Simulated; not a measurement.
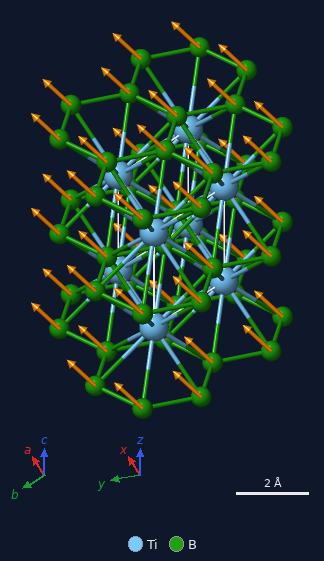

Crystalline TiB₂ (P6/mmm): the whole B sublattice is shifted rigidly, along Cartesian [1 1 1], all else fixed. The picture shows the reference cell. The orange arrows give the direction of positive displacement. The picture is a ball-and-stick view of the cell of the calculation, seen from a free direction.

Level of theory: DFT PBE, scalar-relativistic, plane waves, PAW. Settings: plane-wave cutoff 420 eV; k-point mesh 18 × 18 × 14; occupations gaussian; smearing width 0.15 eV; no spin polarisation. Energies (free energies at the smearing named) are counted from the relaxed crystal.

```
Ti B
1.0
     3.03180    0.00000    0.00000
    -1.51590    2.62562    0.00000
     0.00000    0.00000    3.22423
Ti B
1 2
Direct
  0.00000 0.00000 0.00000
  0.33333 0.66667 0.50000
  0.66667 0.33333 0.50000
```

**What energies does the calculation give (the displacement: −0.100, −0.050, 0.000, 0.025, 0.075 Å)?**

| displacement (Å) | energy change (meV/cell) |
| --- | --- |
| −0.100 | 71.6 |
| −0.050 | 17.9 |
| 0.000 | 0.0 |
| 0.025 | 4.5 |
| 0.075 | 40.2 |

Of the computed points the lowest is at the displacement 0.00 Å, 0.0 meV/cell. At the ends of the scan the energy is 71.6 meV/cell (−0.10 Å) and 40.2 meV/cell (0.075 Å). A fit over the points gives a curvature at zero of about 14 eV/Å² per cell. The distortion takes the space group from P6/mmm to P1.

Time and hardware: 5 of the runs behind this (PBE single point; inputs of 3 atoms) took 13 s to 1.9 min of wall time each (median 1.9 min), on one thread of Arm Neoverse N1. Launch command: `dft run input.yaml --threads 1 --pin off --max-ram 2560MiB --backend cpu --events-out ev --progress --plain --runs-dir out`. The hosts were shared, so the times are rough. The program was a development build.
